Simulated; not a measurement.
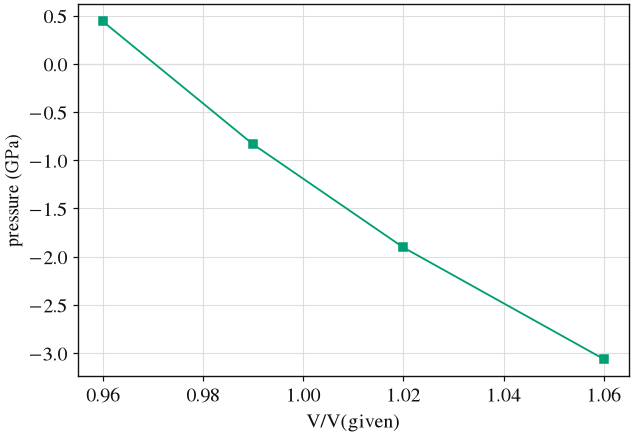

The plot gives the computed pressure against V/V(given) for LaI₂, space group I4/mmm (No. 139).

Starting cell:
```cif
data_structure
_symmetry_space_group_name_H-M 'P 1'
_symmetry_Int_Tables_number 1
_cell_length_a 7.5154
_cell_length_b 7.5154
_cell_length_c 7.5154
_cell_angle_alpha 149.749
_cell_angle_beta 149.749
_cell_angle_gamma 43.309
_cell_volume 107.44
loop_
_atom_site_label
_atom_site_type_symbol
_atom_site_fract_x
_atom_site_fract_y
_atom_site_fract_z
_atom_site_occupancy
La1 La 0.00000 0.00000 0.00000 1
I1 I 0.36500 0.36500 0.00000 1
I2 I 0.63500 0.63500 0.00000 1
```

Computed with an electronic-structure code: periodic Kohn-Sham DFT of a crystal at fixed atoms, scaled to the stated factor times the given cell; pressure positive in compression. Level: PBEsol.

method all-electron PAW; relativity scalar; k mesh 9×9×9; occupations Fermi–Dirac; smearing width 0.02 eV; nucleus Gaussian.

V(given) is 35.81 Å³/atom.

From this curve and the settings, what does the calculation give for the largest field gradient Vzz at the same points?

The largest field gradient Vzz rises from 6.795 1e21 V/m² at V/V(given) 0.96 to 7.192 1e21 V/m² at 1.06.

```csv
V/V(given),largest field gradient Vzz (1e21 V/m²)
0.96,6.795
0.99,6.929
1.02,7.052
1.06,7.192
```

Caveats: field gradient without spin-orbit coupling on heavy atoms; no gap: field gradients move with the k mesh; no spin-orbit coupling on heavy atoms; the atomic fractions, and in a volume scan the shape, are frozen while scaling, which makes layered, chain and framework solids too stiff.

Cost: 4 timed runs behind this (inputs of 3 atoms) needed 18 s of wall time each, on one thread of Intel Xeon Platinum 8559C (Emerald Rapids). Launch command: `dft run input.yaml --threads 1 --pin off --max-ram 4096MiB --backend cpu --events-out ev --progress --plain --runs-dir out`. The hosts were shared, and the program was a development build.
